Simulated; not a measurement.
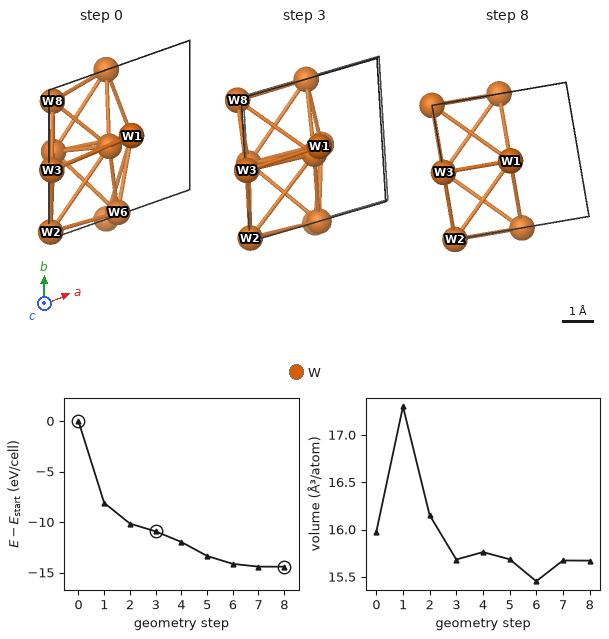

Frames of a relaxation of solid W (set up in P1), marked on the history of the run. Style: ball-and-stick. Shown: the cell of the calculation, reduced to other axes, along the c axis. Lengths and directions refer to the drawn axes.

Case: all atoms moved at random, sigma 0.25 Å for each component; relaxed back.

Level of theory: DFT PBEsol, scalar-relativistic, plane waves, PAW.

Input
```yaml
crystal:
  lattice:
    - [-3.9979915338, -3.9979915338, 0.0]
    - [0.0, -3.9979915338, 3.9979915338]
    - [-3.9979915338, 0.0, 3.9979915338]
  atoms:
    - { symbol: W, position: [0.5000909142, -0.084341891, -0.0022624798] }
    - { symbol: W, position: [0.0457423969, -0.0268081814, -0.0309236885] }
    - { symbol: W, position: [0.4576478224, 0.56156157, -0.0398888841] }
    - { symbol: W, position: [0.0020753903, 0.5376488748, 0.053432379] }
    - { symbol: W, position: [0.5771736512, -0.0738397458, 0.4642023516] }
    - { symbol: W, position: [0.0183201561, -0.0101099203, 0.5034570425] }
    - { symbol: W, position: [0.4811848633, 0.5837563291, 0.5067192342] }
    - { symbol: W, position: [-0.0822351944, 0.5121329646, 0.5452640452] }
basis:
  ecutwfc: 420
kpoints:
  mp_grid: { grid: [8, 8, 8] }
hamiltonian:
  xc: pbesol
scf:
  occupations: { method: gaussian, width: 0.15 }
output:
  forces: true
  stress: true
  eigenvalues: true
relax:
  adjacent_minimum: "off"
  f_tol: 0.01
  max_steps: 80
  cell: { stress_tol: 0.1 }
```

Launched with:
```bash
dft run input.yaml --threads 2 --pin off --max-ram 5120MiB --backend cpu --events-out ev --progress --plain --runs-dir out
```

Describe the path.

Answer. The run was cut off at its time limit before the program reported convergence, but its last step already meets the force threshold: the largest component is 0.0019 eV/Å against 0.01 eV/Å. The pressure is within 0.01 GPa of its target. The energy falls by 14.415 eV per cell of the calculation in 8 geometry steps. The largest force component goes from 12 to 0.0019 eV/Å. The pressure goes from 53.65 to 0.01 GPa. W1 moves most relative to the cell: 0.46 Å along −a. Cell: a 5.654 → 5.462 Å (−3.4 %), b 5.654 → 5.461 Å (−3.4 %), c 5.654 → 6.304 Å (+11.5 %), α 60.0° → 54.7°, β 60.0° → 54.7°, γ 60.0° → 70.5°. Volume −1.9 %. Some distances before and after: W4–W5 4.803 → 3.154 Å, W2–W7 4.595 → 3.154 Å, W1–W8 4.576 → 3.154 Å, W3–W6 4.132 → 3.154 Å. New near contacts form, among them: W3–W6 (4.13 → 3.15 Å). The space group (tolerance 0.01 Å) goes from P1 (No. 1) to Im-3m (No. 229). The run took 17 min on 2 threads of Arm Neoverse V2, on a shared host, peak memory 1.7 GiB. From step 0 to 3: W3 moves most (0.47 Å), volume −1.8 %, energy −10.921 eV per cell of the calculation. From step 3 to 8: W atoms move most (0.21 Å), energy −3.494 eV per cell of the calculation.
